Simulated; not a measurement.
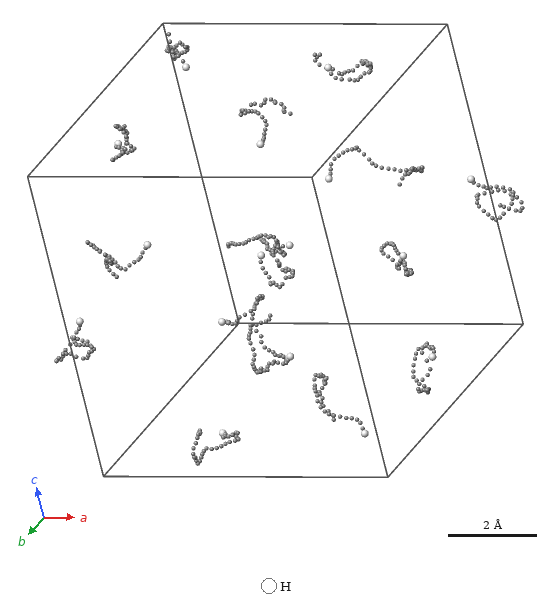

First-principles dynamics of a 16-atom cell of H (set up in Cmcm), 75 fs long. Dots mark each atom's position at evenly spaced times, in the colour of its element; spheres stand at the starting positions. Seen from a free direction in the simulation cell.

Theory: DFT PBE, scalar-relativistic, plane waves, PAW. Settings: plane-wave cutoff 420 eV; k-point mesh 2 × 2 × 2; Fermi-Dirac smearing 0.155 eV; volume 1.06 times that of the reference cell; Langevin thermostat (NVT); set temperature 1800 K; time step 0.5 fs; friction 0.05 per fs.

The input:
```yaml
crystal:
  lattice:
    - [-3.3617284453, 5.5705286923, 0.0]
    - [-3.3617284453, -5.5705286923, 0.0]
    - [3.3617284453, 0.0, 6.4375994428]
  atoms:
    - { symbol: H, position: [0.715853225, 0.783661725, 0.99951495] }
    - { symbol: H, position: [0.715853225, 0.283661725, 0.99951495] }
    - { symbol: H, position: [0.215853225, 0.783661725, 0.99951495] }
    - { symbol: H, position: [0.215853225, 0.283661725, 0.99951495] }
    - { symbol: H, position: [0.284146775, 0.216338275, 0.00048505] }
    - { symbol: H, position: [0.284146775, 0.716338275, 0.00048505] }
    - { symbol: H, position: [0.784146775, 0.216338275, 0.00048505] }
    - { symbol: H, position: [0.784146775, 0.716338275, 0.00048505] }
    - { symbol: H, position: [0.533661725, 0.465853225, 0.49951495] }
    - { symbol: H, position: [0.533661725, 0.965853225, 0.49951495] }
    - { symbol: H, position: [0.033661725, 0.465853225, 0.49951495] }
    - { symbol: H, position: [0.033661725, 0.965853225, 0.49951495] }
    - { symbol: H, position: [0.466338275, 0.534146775, 0.50048505] }
    - { symbol: H, position: [0.466338275, 0.034146775, 0.50048505] }
    - { symbol: H, position: [0.966338275, 0.534146775, 0.50048505] }
    - { symbol: H, position: [0.966338275, 0.034146775, 0.50048505] }
basis:
  ecutwfc: 420
kpoints:
  mp_grid: { grid: [2, 2, 2], shift: [0.5, 0.5, 0.5] }
hamiltonian:
  xc: pbe
scf:
  occupations: { method: fermi_dirac, width: 0.1551 }
  lower_state_search: "off"
  convergence: { dr2_threshold: 1.0e-07 }
output:
  forces: true
  stress: true
md:
  timestep: 0.5
  n_steps: 150
  ensemble: nvt_langevin
  temperature: 1800.0
  initial_velocities: maxwell_boltzmann
  seed: 1095
  friction: 0.05
```

Launched with:
```bash
dft run input.yaml --threads 4 --pin off --max-ram 5120MiB --backend cpu --events-out ev --progress --plain --runs-dir out
```

Describe the motion.

Root-mean-square distances from the starting positions over the second half, with the common drift of all atoms taken out: H 1.02 Å. The molecules turn and drift from their places. The mean temperature in the second half is 1488 K (standard deviation 305 K). The potential energy in the second half lies on average 62.5 meV per atom above the first frame. The mean pressure there is 1.3 GPa.

Cost: 66 s on 4 threads of Arm Neoverse V1, with other jobs on the host, peak memory 0.41 GiB.
